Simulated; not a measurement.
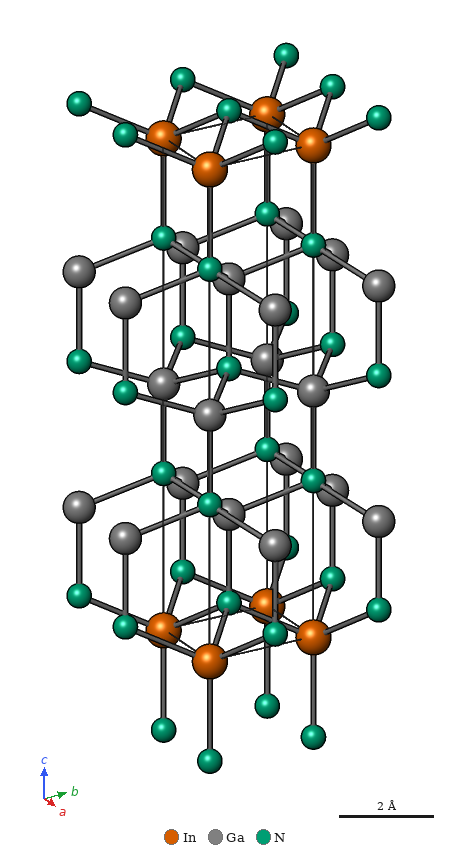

We look at a ball-and-stick model of the crystal slightly off an axis. One simulation cell is outlined, and atoms on its boundary appear in each equivalent place. The bonded neighbours beyond the faces are included.

```xyz
8
Lattice="3.2640 0.0000 0.0000 -1.6320 2.8267 0.0000 0.0000 0.0000 10.7134" Properties=species:S:1:pos:R:3 pbc="T T T"
In    1.6320    2.8267   10.6905
Ga    1.6320    0.9422    2.7787
Ga    1.6320    0.9422    7.9067
Ga    1.6320    2.8267    5.3412
N     1.6320    0.9422    0.8553
N     1.6320    0.9422    5.9577
N     1.6320    2.8267    3.3930
N     1.6320    2.8267    8.5211
```

Setup: DFT PBEsol, scalar-relativistic, plane waves, PAW; a cutoff energy of 420 eV, a 12×12×4 grid in reciprocal space, Gaussian smearing of 0.02 eV, no spin polarisation.

What charge does Bader's analysis assign to each element?

In +1.42 e; Ga +1.52 to +1.55 e; N -1.53 to -1.47 e.

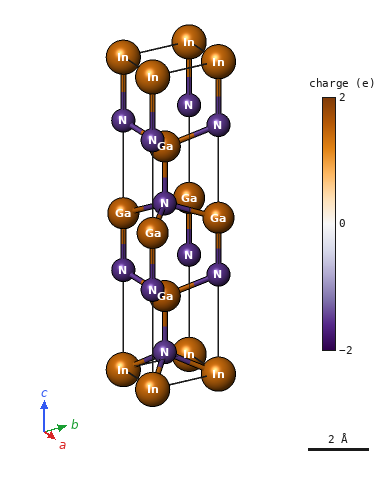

The atoms coloured by those charges.

The structure was taken from a structure listed in the Materials Project. Earlier steps of the study, as a rule a relaxation of our own, may have changed the cell and positions, so they can lie some per cent off the listed ones. A calculation with the program used it as input.

The PBEsol single point behind this (8 atoms in its input) took 2.6 min on 2 threads of Arm Neoverse V1, with a peak memory of 0.86 GiB. Command: `dft run input.yaml --threads 2 --pin off --max-ram 5120MiB --backend cpu --events-out ev --progress --plain --runs-dir out`. The host was shared, so the time is rough. The program was a development build.
